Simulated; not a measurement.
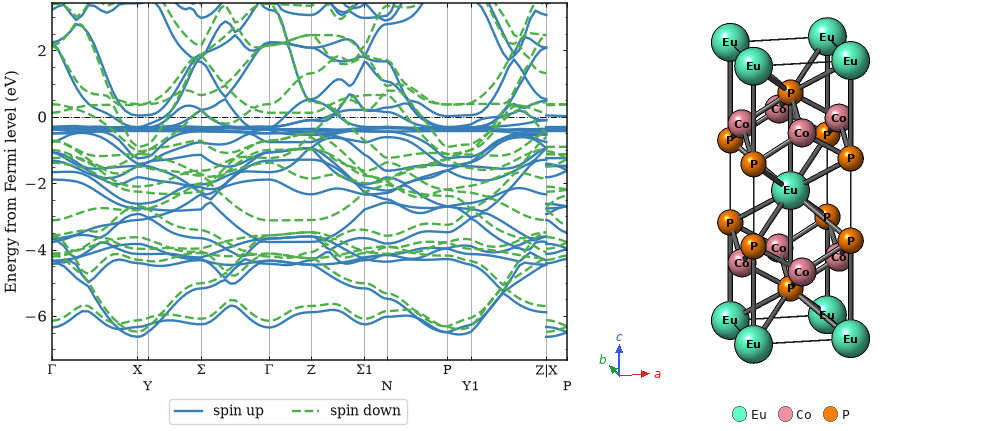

Band structure, beside the structure. Energies are counted from the Fermi level.

Calculation on EuCo$_{2}$P$_{2}$, space group I4/mmm (No. 139), 5 atoms in the primitive cell; a = 3.782 Å, c = 10.870 Å (tetragonal axes).

Method: PBEsol, JTH PAW, collinear spin, ferromagnetic start, no spin-orbit coupling, 10×10×10 k mesh, 1320 eV cutoff, Fermi-Dirac smearing of 0.05 eV.

### Metal, semiconductor or insulator?

A metal: bands cross the Fermi level along this path.

### Are there flat bands near the Fermi level?

4 bands within 1.5 eV of the Fermi level are narrower than 0.3 eV along the path; they lie between −0.5 and −0.3 eV and signal localised states.

The run ends ferromagnetic, with 7.75 μB a cell. Without U or exact exchange the open f shell lies at the Fermi level, which spoils levels, moments and volumes. Spin-orbit coupling is left out, which matters for Eu. The magnetic state is the one that this start led to; another may lie lower. The PAW data sets were made with another functional. The cell is at −4 GPa in this functional. The cell is a database's computed one. Bands are joined in order of energy, so crossings between the computed points show as kinks or gaps. In reduced coordinates of the cell that was run, X is (0, 0, 0.5), Y is (−0.061, 0.061, 0.5), Σ is (−0.28, 0.28, 0.28), Z is (0.5, 0.5, −0.5), Σ1 is (0.28, 0.72, −0.28), N is (0, 0.5, 0), P is (0.25, 0.25, 0.25) and Y1 is (0.5, 0.5, −0.061).

Run time: a run of the PBEsol band structure behind this (5 atoms in its input) took 8.9 min on one thread of Intel Xeon at 2.3 GHz, with a peak memory of 2.7 GiB. Launch command: `dft run input.yaml --threads 1 --pin off --max-ram 3584MiB --backend cpu --events-out ev --progress --plain --runs-dir out`. The host was shared, so the time is rough. The program was a development build.
